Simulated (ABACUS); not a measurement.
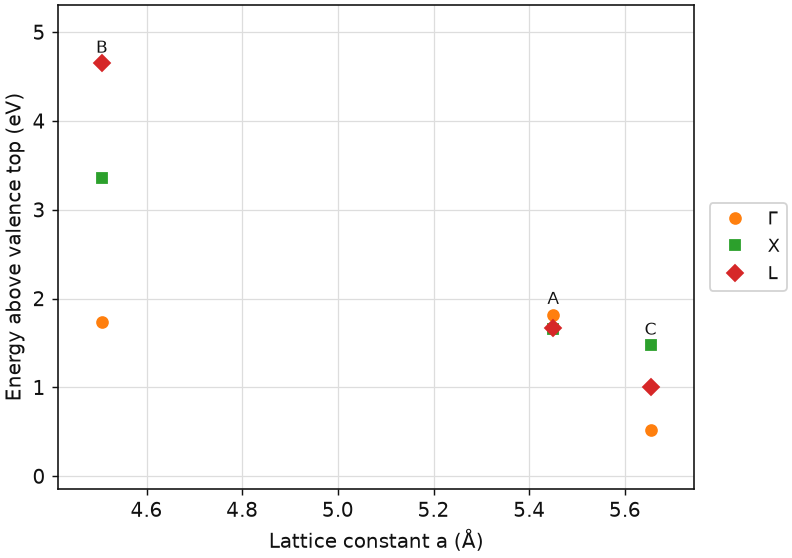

Lowest conduction level at each named k point, counted from the valence-band top at Γ, for three zincblende crystals against the lattice constant, each in its database cell. All by ABACUS with PBE, without spin-orbit coupling, no moments; potentials: unnamed-code NC PBE; PseudoDojo NC SR 0.4.1 PBE standard.

Question: Which letter is which compound? They are GaAs, GaN and GaP.

Answer: A is GaP; B is GaN; C is GaAs.

Question: How does the value at Γ change from N to As?

Answer: GaN 1.74, GaP 1.82 and GaAs 0.52 eV: it doesn't move in one direction down the group.

Question: With the valence top at Γ, which of these have their lowest conduction level there too?

Answer: GaN and GaAs (direct among these points); GaP has it at X or L.

```
compound  a (Å)  k mesh  Γ (eV)  X (eV)  L (eV)
     GaN  4.507   8×8×8    1.74    3.36    4.65
     GaP  5.451   8×8×8    1.82    1.66    1.67
    GaAs  5.654   8×8×8    0.52    1.47    1.00
```

LDA, GGA and most meta-GGA functionals understate gaps. The usual form of GaN is wurtzite. GaP: measured GaP has its conduction bottom near X; the order of its valleys hangs on the functional and the volume. GaAs: spin-orbit coupling is left out, which matters for As. The cells aren't all at rest for this functional, so they lie at different pressures.

Wall times with 2 atoms in the input: PBE single point (2 runs), 3.1 to 14 s each; PBE band structure, 19 s. They ran on 4 MPI ranks of AMD EPYC 9R45 (Zen 5) or Intel Xeon Platinum 8259CL (Skylake/Cascade Lake). Launch command: `OMP_NUM_THREADS=1 mpirun -np 4 abacus > log`. Each time covers all that its run computed. The hosts were shared, so the times are rough.
